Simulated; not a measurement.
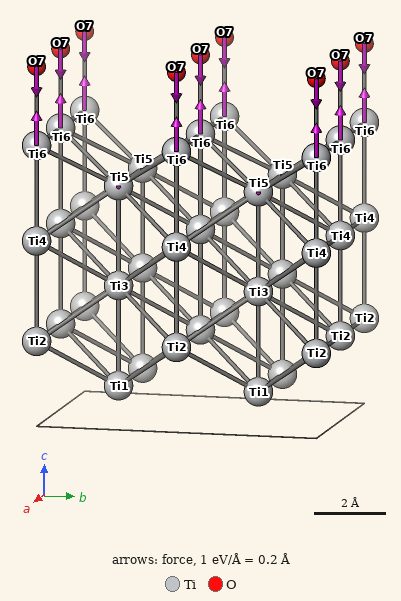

Starting geometry of a slab of composition Ti$_{6}$O (cut from the Fm-3m phase) with the computed forces as purple arrows. Style: ball-and-stick. Shown: the 2 × 2 repeat of the cell, outlined in the plane, without the vacuum, slightly off an axis.

Case: O put at a top Ti site. The slab is the (1 1 0) face of Ti with O on it. 3 atoms are held fixed.

The calculation used DFT PBEsol, scalar-relativistic, plane waves, PAW. (plane-wave cutoff 420 eV; k-point mesh 10 × 7 × 1; occupations gaussian; smearing width 0.1 eV; no spin polarisation; dipole correction; atoms relaxed in a fixed cell; force threshold 0.03 eV/Å; at most 70 steps)

What follows when this structure is relaxed?

It isn't relaxed: the largest force vector, on Ti6, is 5.05 eV/Å. The atoms end up moving mostly along the starting forces (cosine between the two patterns 0.97). The energy falls by 3.216 eV per cell of the calculation in 5 accepted moves (6 points after the start). The largest force component left free by the constraints goes from 5.1 to 0.023 eV/Å. 1 step only repeated the SCF at the same geometry. The largest move is that of O7, 0.37 Å along the normal (−c). By element the largest moves are O 0.37 Å, Ti 0.30 Å. The cell stays as it was. Near-neighbour distances that change, for instance: Ti6–O7 2.260 → 1.596 Å, Ti4–Ti6 2.734 → 2.977 Å, Ti5–Ti6 2.812 → 3.021 Å, Ti3–Ti5 2.856 → 2.752 Å. The run took 120 s on 2 threads of Intel(R) Xeon(R) Platinum 8488C (Sapphire Rapids), with other jobs on the host, peak memory 0.71 GiB.

Limits of the set-up: the periodic images lie only 2.9 Å apart, so the values are limited by the cell's size.
